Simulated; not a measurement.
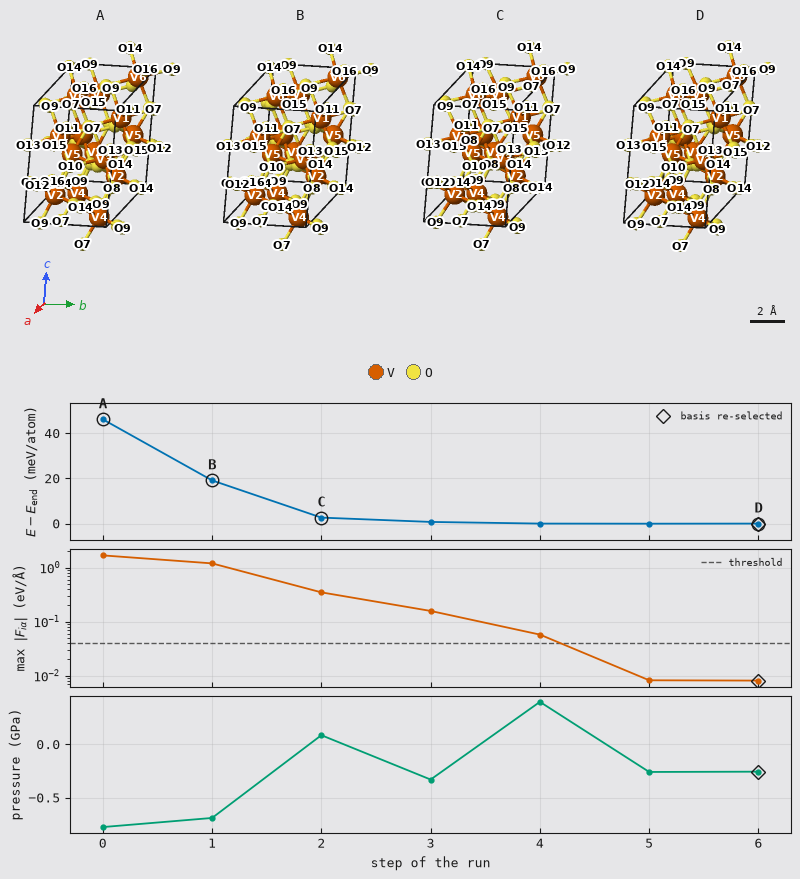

Frames of a relaxation of a crystal of V3O5 (built on the database type) (coarse preliminary run), marked on the history of the run. The picture is a ball-and-stick view of the conventional cell (2 times the calculation's cell) (origin shifted), seen slightly off an axis. Lengths and directions refer to the drawn axes.

Case: structure reported for this formula (C2/c, No. 15).

The calculation used DFT r2SCAN, scalar-relativistic, plane waves, PAW.

Input file:
```yaml
crystal:
  lattice:
    - [4.99, -2.515, 0.0]
    - [4.99, 2.515, 0.0]
    - [-2.57624, 0.0, 6.4815]
  atoms:
    - { symbol: V, position: [0.0, 0.0, 0.5], spin: 1.37 }
    - { symbol: V, position: [0.0, 0.0, 0.0], spin: 1.37 }
    - { symbol: V, position: [0.374, 0.374, 0.286], spin: 1.45 }
    - { symbol: V, position: [0.374, 0.374, 0.786], spin: 1.45 }
    - { symbol: V, position: [0.626, 0.626, 0.214], spin: 1.45 }
    - { symbol: V, position: [0.626, 0.626, 0.714], spin: 1.45 }
    - { symbol: O, position: [0.572, 0.272, 0.561] }
    - { symbol: O, position: [0.272, 0.572, 0.061] }
    - { symbol: O, position: [0.15, 0.85, 0.75] }
    - { symbol: O, position: [0.85, 0.15, 0.25] }
    - { symbol: O, position: [0.042, 0.342, 0.648] }
    - { symbol: O, position: [0.342, 0.042, 0.148] }
    - { symbol: O, position: [0.428, 0.728, 0.439] }
    - { symbol: O, position: [0.728, 0.428, 0.939] }
    - { symbol: O, position: [0.958, 0.658, 0.352] }
    - { symbol: O, position: [0.658, 0.958, 0.852] }
basis:
  ecutwfc: 500
kpoints:
  mp_grid: { grid: [4, 4, 4] }
hamiltonian:
  xc: r2scan
scf:
  occupations: { method: gaussian, width: 0.1 }
  lower_state_search: "off"
output:
  forces: true
  stress: true
  eigenvalues: true
  populations: true
magnetization:
  spin_polarized: true
relax:
  adjacent_minimum: "off"
  f_tol: 0.04
  max_steps: 70
  cell: { stress_tol: 0.4 }
```

Command:
```bash
dft run input.yaml --threads 1 --pin off --max-ram 3072MiB --backend cpu --events-out ev --progress --plain --runs-dir out
```

Q: What happens along the run?

A: The largest moves relative to the cell, 0.22 Å, are those of O9 and O10. O10 goes along +b. By element the largest moves are O 0.22 Å, V 0.05 Å. Cell: a 9.980 → 10.035 Å (+0.6 %), b 5.030 → 4.972 Å (−1.2 %), c 6.975 → 7.006 Å (+0.4 %), β 111.7° → 112.2°. Volume −0.5 %. Among the contacts that change: V3–O10 2.231 → 2.078 Å, V1–O10 1.900 → 2.001 Å, V3–O13 2.061 → 2.130 Å, V3–O15 1.992 → 1.931 Å. Bond angles that change, for instance: V1–O9–V2 133.2° → 122.2°, V4–O9–V6 75.8° → 84.1°, O8–V2–O10 91.3° → 96.1°. The space group stays C2/c (No. 15). The energy falls by 46.2 meV per atom in 5 accepted moves (6 points after the start). Largest force component: 1.7 eV/Å at the start, 0.0081 eV/Å at the end. The pressure goes from −0.78 to −0.26 GPa. At 1 point the geometry stayed and the basis and grid were re-selected for the new cell (energy shift of less than 0.05 meV per atom at most each time). Energy changes below include the shifts from bases selected anew. From step 0 to 1: O atoms move most (0.09 Å), energy −27.0 meV per atom. From step 1 to 2: O atoms move most (0.16 Å), volume −0.5 %, energy −16.5 meV per atom. From step 2 to 6: O atoms move most (0.03 Å), energy −2.6 meV per atom.

```json
{"step": "0", "E − E(0), meV/atom": "0.00", "largest force component, eV/Å": "1.6761", "pressure, GPa": "-0.78", "volume, Å³/atom": "10.168", "note": ""}
{"step": "1", "E − E(0), meV/atom": "-27.04", "largest force component, eV/Å": "1.1921", "pressure, GPa": "-0.69", "volume, Å³/atom": "10.166", "note": ""}
{"step": "2", "E − E(0), meV/atom": "-43.52", "largest force component, eV/Å": "0.3470", "pressure, GPa": "0.09", "volume, Å³/atom": "10.115", "note": ""}
{"step": "3", "E − E(0), meV/atom": "-45.43", "largest force component, eV/Å": "0.1572", "pressure, GPa": "-0.33", "volume, Å³/atom": "10.114", "note": ""}
{"step": "4", "E − E(0), meV/atom": "-46.17", "largest force component, eV/Å": "0.0574", "pressure, GPa": "0.40", "volume, Å³/atom": "10.087", "note": ""}
{"step": "5", "E − E(0), meV/atom": "-46.21", "largest force component, eV/Å": "0.0082", "pressure, GPa": "-0.26", "volume, Å³/atom": "10.115", "note": ""}
{"step": "6", "E − E(0), meV/atom": "-46.17", "largest force component, eV/Å": "0.0081", "pressure, GPa": "-0.26", "volume, Å³/atom": "10.115", "note": "same geometry, new basis"}
```

Time and hardware: a run of the r2SCAN cell relaxation behind this (16 atoms in its input) took 21 min of wall time on one thread of Arm Neoverse V2, with a peak memory of 1.3 GiB. The host was shared, so the time is rough. The program was a development build.
